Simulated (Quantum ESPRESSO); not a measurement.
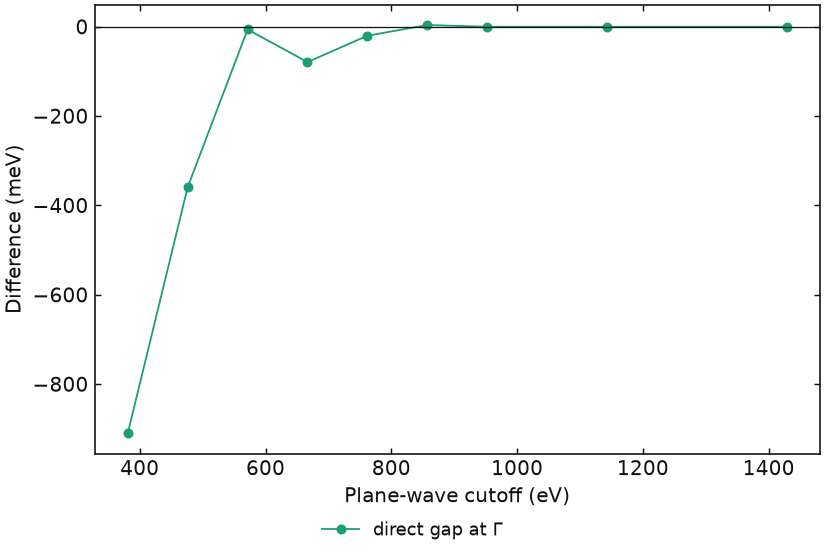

Gaps of LiF, space group P1 (No. 1), 2 atoms in the cell, atoms moved at random, drawn with an rms of 0.05 Å (a = 2.85 Å, b = 2.85 Å, c = 2.85 Å, α = 60.00°, β = 60.00°, γ = 60.00°) as the plane-wave cutoff is raised, all else fixed. The plot shows differences from the last run. Method: PBE, SPMS 1.0 PBE, no spin polarisation, no spin-orbit coupling, 11×11×11 k mesh, Fermi-Dirac smearing of 0.1 eV (Quantum ESPRESSO 7.5).

How well are these gaps converged with the plane-wave cutoff?

The direct gap at Γ starts −910 meV from the last run and stays within 10 meV of it from 857.2 eV on. The approach isn't monotonic.

| plane-wave cutoff | direct gap at Γ (eV) |
| --- | --- |
| 381 eV | 8.217 |
| 476.2 eV | 8.768 |
| 571.4 eV | 9.121 |
| 666.7 eV | 9.048 |
| 761.9 eV | 9.107 |
| 857.2 eV | 9.131 |
| 952.4 eV | 9.127 |
| 1143 eV | 9.127 |
| 1429 eV | 9.127 |

LDA, GGA and most meta-GGA functionals understate gaps.

Cost: 9 timed runs behind this (PBE single point; inputs of 2 atoms) took 18 s to 2.7 min of wall time each (median 58 s), on one thread of Arm Neoverse V1. Launch command: `OMP_NUM_THREADS=1 pw.x -in pw.in > pw.out`. The hosts were shared with other jobs.
